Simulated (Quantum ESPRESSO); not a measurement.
**Electronic-structure run of Fe (part 2 of 2)**

Continued. System: Fe (1 atom in the cell). Method: Kohn-Sham DFT of a periodic cell, LDA, SG15 PBE 1.2, spin-polarised (Quantum ESPRESSO 7.5); cutoff 952.4 eV, 13×13×13 k-mesh, fermi-dirac of 0.05 eV, collinear spins. The structure derives from an entry of the Crystallography Open Database.

Geometry of the input (Å; fractional positions):
```
-1.4430  1.4430  1.4430
1.4430  -1.4430  1.4430
1.4430  1.4430  -1.4430
Fe 0.0000  0.0000  0.0000
```

Log, continued
```
        k(   58) = (   0.0666173  -0.0666173   0.3997040), wk =   0.0109240
        k(   59) = (   0.0000000  -0.1998520   0.4663214), wk =   0.0109240
        k(   60) = (   0.0666173  -0.1332347   0.4663214), wk =   0.0218480
        k(   61) = (  -0.0000000  -0.2664694   0.5329387), wk =   0.0109240
        k(   62) = (   0.0666173  -0.1998520   0.5329387), wk =   0.0218480
        k(   63) = (   0.1332347  -0.1332347   0.5329387), wk =   0.0109240
        k(   64) = (  -0.7994081  -0.2664694  -0.2664694), wk =   0.0109240
        k(   65) = (  -0.7327907  -0.1998520  -0.2664694), wk =   0.0218480
        k(   66) = (  -0.6661734  -0.1998520  -0.1998520), wk =   0.0036413
        k(   67) = (   0.3997040   0.3997040   0.3997040), wk =   0.0036413
        k(   68) = (   0.0000000   0.0000000   0.3997040), wk =   0.0027310
        k(   69) = (   0.0000000  -0.0666173   0.4663214), wk =   0.0109240
        k(   70) = (   0.0000000  -0.1332347   0.5329387), wk =   0.0109240
        k(   71) = (   0.0666173  -0.0666173   0.5329387), wk =   0.0109240
        k(   72) = (  -0.0000000  -0.1998520   0.5995560), wk =   0.0109240
        k(   73) = (   0.0666173  -0.1332347   0.5995560), wk =   0.0218480
        k(   74) = (  -0.7994081  -0.1998520  -0.1998520), wk =   0.0109240
        k(   75) = (  -0.7327907  -0.1332347  -0.1998520), wk =   0.0109240
        k(   76) = (   0.0000000   0.0000000   0.5329387), wk =   0.0027310
        k(   77) = (   0.0000000  -0.0666173   0.5995560), wk =   0.0109240
        k(   78) = (  -0.0000000  -0.1332347   0.6661734), wk =   0.0109240
        k(   79) = (   0.0666173  -0.0666173   0.6661734), wk =   0.0109240
        k(   80) = (  -0.7994081  -0.1332347  -0.1332347), wk =   0.0109240
        k(   81) = (   0.0000000   0.0000000   0.6661734), wk =   0.0027310
        k(   82) = (  -0.0000000  -0.0666173   0.7327907), wk =   0.0109240
        k(   83) = (  -0.7994081  -0.0666173  -0.0666173), wk =   0.0036413
        k(   84) = (  -0.0000000   0.0000000   0.7994081), wk =   0.0027310

     Dense  grid:     6459 G-vectors     FFT dimensions: (  25,  25,  25)

     Generating pointlists ...
     new r_m :   0.4125 (alat units)  1.9483 (a.u.) for type    1

     Initial potential from superposition of free atoms

     starting charge      15.9550, renormalised to      16.0000
     Starting wfcs are random

     Self-consistent Calculation

     iteration #  1     ecut=    70.00 Ry     beta= 0.30
     Davidson diagonalization with overlap
     ethr =  1.00E-02,  avg # of iterations =  8.6

     Threshold (ethr) on eigenvalues was too large:
     Diagonalizing with lowered threshold

     Davidson diagonalization with overlap
     ethr =  8.14E-04,  avg # of iterations =  1.7

     total energy              =    -236.26688891 Ry
     estimated scf accuracy    <       0.12330527 Ry

     total magnetization       =     2.30 Bohr mag/cell
     absolute magnetization    =     2.33 Bohr mag/cell

     iteration #  2     ecut=    70.00 Ry     beta= 0.30
     Davidson diagonalization with overlap
     ethr =  7.71E-04,  avg # of iterations =  1.2

     total energy              =    -236.28866379 Ry
     estimated scf accuracy    <       0.01265694 Ry

     total magnetization       =     2.40 Bohr mag/cell
     absolute magnetization    =     2.43 Bohr mag/cell

     iteration #  3     ecut=    70.00 Ry     beta= 0.30
     Davidson diagonalization with overlap
     ethr =  7.91E-05,  avg # of iterations =  1.5

     total energy              =    -236.29329368 Ry
     estimated scf accuracy    <       0.00610651 Ry

     total magnetization       =     2.36 Bohr mag/cell
     absolute magnetization    =     2.40 Bohr mag/cell

     iteration #  4     ecut=    70.00 Ry     beta= 0.30
     Davidson diagonalization with overlap
     ethr =  3.82E-05,  avg # of iterations =  1.3

     total energy              =    -236.29408776 Ry
     estimated scf accuracy    <       0.00015084 Ry

     total magnetization       =     2.27 Bohr mag/cell
     absolute magnetization    =     2.34 Bohr mag/cell

     iteration #  5     ecut=    70.00 Ry     beta= 0.30
     Davidson diagonalization with overlap
     ethr =  9.43E-07,  avg # of iterations =  3.3

     total energy              =    -236.29414995 Ry
     estimated scf accuracy    <       0.00008334 Ry

     total magnetization       =     2.24 Bohr mag/cell
     absolute magnetization    =     2.32 Bohr mag/cell

     iteration #  6     ecut=    70.00 Ry     beta= 0.30
     Davidson diagonalization with overlap
     ethr =  5.21E-07,  avg # of iterations =  1.5

     total energy              =    -236.29424049 Ry
     estimated scf accuracy    <       0.00000853 Ry

     total magnetization       =     2.20 Bohr mag/cell
     absolute magnetization    =     2.28 Bohr mag/cell

     iteration #  7     ecut=    70.00 Ry     beta= 0.30
     Davidson diagonalization with overlap
     ethr =  5.33E-08,  avg # of iterations =  2.9

     total energy              =    -236.29424737 Ry
     estimated scf accuracy    <       0.00000124 Ry

     total magnetization       =     2.19 Bohr mag/cell
     absolute magnetization    =     2.27 Bohr mag/cell

     iteration #  8     ecut=    70.00 Ry     beta= 0.30
     Davidson diagonalization with overlap
     ethr =  7.75E-09,  avg # of iterations =  1.9

     total energy              =    -236.29424803 Ry
     estimated scf accuracy    <       0.00000024 Ry

     total magnetization       =     2.19 Bohr mag/cell
     absolute magnetization    =     2.27 Bohr mag/cell

     iteration #  9     ecut=    70.00 Ry     beta= 0.30
     Davidson diagonalization with overlap
     ethr =  1.48E-09,  avg # of iterations =  1.9

     total energy              =    -236.29424816 Ry
     estimated scf accuracy    <       0.00000001 Ry

     total magnetization       =     2.19 Bohr mag/cell
     absolute magnetization    =     2.27 Bohr mag/cell

     iteration # 10     ecut=    70.00 Ry     beta= 0.30
     Davidson diagonalization with overlap
     ethr =  8.86E-11,  avg # of iterations =  2.3

     total energy              =    -236.29424818 Ry
     estimated scf accuracy    <          5.6E-09 Ry

     total magnetization       =     2.19 Bohr mag/cell
     absolute magnetization    =     2.27 Bohr mag/cell

     iteration # 11     ecut=    70.00 Ry     beta= 0.30
     Davidson diagonalization with overlap
     ethr =  3.50E-11,  avg # of iterations =  1.4

     Magnetic moment per site  (integrated on atomic sphere of radius R)
     atom   1 (R=0.412)  charge= 14.4248  magn=  2.2150

     End of self-consistent calculation

     Number of k-points >= 100: set verbosity='high' to print the bands.

     the Fermi energy is    17.5621 ev

!    total energy              =    -236.29424818 Ry
     estimated scf accuracy    <          1.4E-10 Ry
     smearing contrib. (-TS)   =      -0.00074621 Ry
     internal energy E=F+TS    =    -236.29350197 Ry

     The total energy is F=E-TS. E is the sum of the following terms:
     one-electron contribution =     -97.47853151 Ry
     hartree contribution      =      56.56576127 Ry
     xc contribution           =     -24.55445033 Ry
     ewald contribution        =    -170.82628140 Ry

     total magnetization       =     2.19 Bohr mag/cell
     absolute magnetization    =     2.27 Bohr mag/cell

     convergence has been achieved in  11 iterations

     Forces acting on atoms (cartesian axes, Ry/au):

     atom    1 type  1   force =     0.00000000    0.00000000    0.00000000

     Total force =     0.000000     Total SCF correction =     0.000000

     Computing stress (Cartesian axis) and pressure

          total   stress  (Ry/bohr**3)                   (kbar)     P=     -291.30
  -0.00198021   0.00000000   0.00000000         -291.30        0.00        0.00
   0.00000000  -0.00198021   0.00000000            0.00     -291.30        0.00
   0.00000000   0.00000000  -0.00198021            0.00        0.00     -291.30

=------------------------------------------------------------------------------=
   JOB DONE.
=------------------------------------------------------------------------------=
```

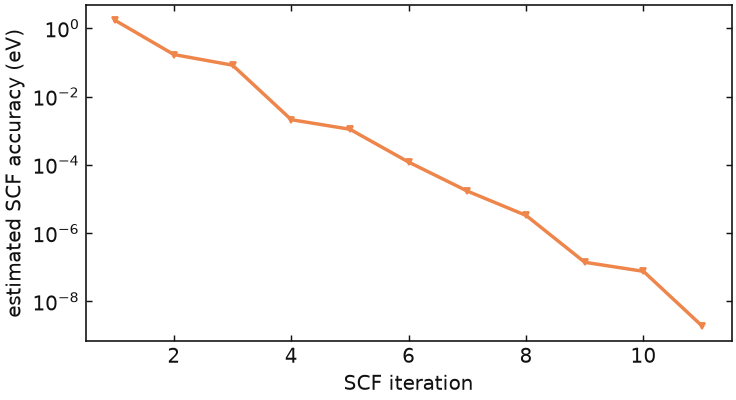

**Figure 1.** Convergence of the self-consistent field: estimated SCF accuracy against the iteration. The field takes 11 iterations in all.

Results in brief

| quantity | value |
| --- | --- |
| outcome | converged |
| space group (tolerance 0.01 Å) | Im-3m (229) |
| electrons treated | 16 |
| free energy | −3214.9470 eV |
| Fermi energy | 17.562 eV |
| gap on the k-point mesh | none (metallic) |
| net moment of the cell | 2.19 μB |
| integrated absolute moment | 2.27 μB |
| pressure | −29.13 GPa |
| largest force (length of the vector) | under 0.001 eV/Å |
| hardware | 1 thread of Arm Neoverse V1, 24 GiB of memory available, shared host |
| wall time | 53 s |
| peak memory | 0.09 GiB |

Remarks

Further notes kept with the run: potentials made for another functional. Points of doubt noted for this run: potentials made for another functional. The cell is under a tension of 29 GPa at this level, so it is not at its volume of zero pressure.
